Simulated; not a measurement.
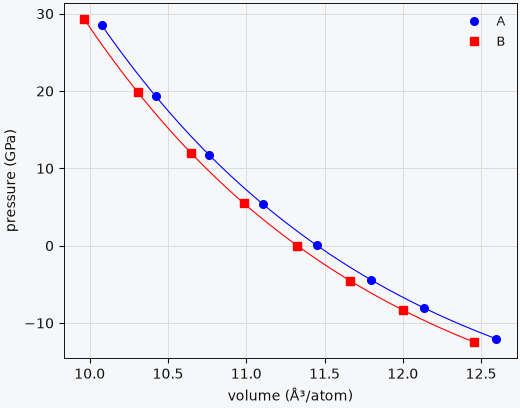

The picture above shows the pressure against volume, with one curve for each functional, for Cu (space group P6_3/mmc). The labels are replaced by letters. In alphabetical order the cases are: PBEsol; r2SCAN.

Calculation: third-order Birch-Murnaghan fit to density functional energies at scaled volumes of the given relaxed cell, shape and atoms relaxed at each volume (as far as symmetry leaves them free); energies count from the fitted minimum; plane waves with PAW datasets, Γ-centred k mesh. All runs: no spin polarisation.

k mesh 18×18×10; occupations Gaussian; smearing width 0.1 eV.

Which letter stands for which functional?

A: r2SCAN; B: PBEsol.

Timing: 16 of the runs behind this (inputs of 2 atoms) took 5.7 to 46 s of wall time each (median 12 s), on one thread of various AMD EPYC and Intel Xeon processors. The hosts were shared, and the program was a development build.
